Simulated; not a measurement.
Consider Al3Ni.

Input

```
crystal:
  lattice:
    - [6.55890518, 0.0, 0.0]
    - [0.0, 7.30433827, 0.0]
    - [0.0, 0.0, 4.77057136]
  atoms:
    - { symbol: Al, position: [0.01038413, 0.25, 0.91571248] }
    - { symbol: Al, position: [0.17132076, 0.44389873, 0.36380374] }
    - { symbol: Al, position: [0.17132076, 0.05610127, 0.36380374] }
    - { symbol: Al, position: [0.32867924, 0.55610127, 0.86380374] }
    - { symbol: Al, position: [0.67132076, 0.44389873, 0.13619626] }
    - { symbol: Al, position: [0.82867924, 0.94389873, 0.63619626] }
    - { symbol: Al, position: [0.67132076, 0.05610127, 0.13619626] }
    - { symbol: Al, position: [0.82867924, 0.55610127, 0.63619626] }
    - { symbol: Al, position: [0.32867924, 0.94389873, 0.86380374] }
    - { symbol: Al, position: [0.51038413, 0.25, 0.58428752] }
    - { symbol: Al, position: [0.98961587, 0.75, 0.08428752] }
    - { symbol: Al, position: [0.48961587, 0.75, 0.41571248] }
    - { symbol: Ni, position: [0.87107884, 0.25, 0.44428404] }
    - { symbol: Ni, position: [0.37107884, 0.25, 0.05571596] }
    - { symbol: Ni, position: [0.12892116, 0.75, 0.55571596] }
    - { symbol: Ni, position: [0.62892116, 0.75, 0.94428404] }
basis:
  ecutwfc: 420
kpoints:
  mp_grid: { grid: [6, 6, 8] }
hamiltonian:
  xc: pbe
scf:
  occupations: { method: gaussian, width: 0.1 }
output:
  forces: true
  stress: true
  eigenvalues: true
  write_density: true
  write_potential: true
  elf: true
  volumetric_format: npy
relax:
  adjacent_minimum: "off"
  f_tol: 0.005
  max_steps: 80
  cell: { stress_tol: 0.05 }
```

Command:

```sh
dft run input.yaml --threads 8 --pin off --max-ram 22528MiB --backend cpu --events-out ev --progress --plain --runs-dir out
```

Below, planes, directions and counts refer to the conventional cell (a = 6.64 Å, b = 7.38 Å, c = 4.80 Å, α = 90.00°, β = 90.00°, γ = 90.00°).

The fields are those of the relaxed geometry.

Space group Pnma; a structure from a database of computed crystals, not necessarily the ambient phase; computed without spin polarisation.

The calculation used an electronic-structure code, DFT PBE, scalar-relativistic, plane waves, PAW.

What will maps of the valence pseudo-density and electron localisation function show?

Al–Ni (2.45 Å): the density is about 0.34 e/Å³ at the midpoint; the ELF peaks at about 0.65 between the atoms.

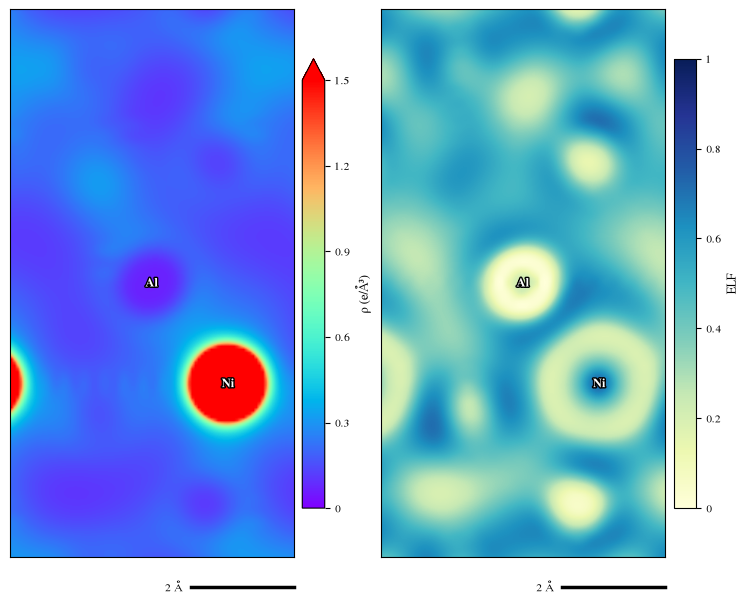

Computed valence pseudo-density and electron localisation function on the (110) plane of the conventional cell, in this order. Atoms just off the plane (Al, 0.6 Å away) can leave unmarked features too.

Run time: the PBE cell relaxation behind this (16 atoms in its input) needed 1.7 min on 8 threads of Intel Xeon Platinum 8259CL (Skylake/Cascade Lake), with a peak memory of 1.7 GiB. The host was shared, and the program was a development build.
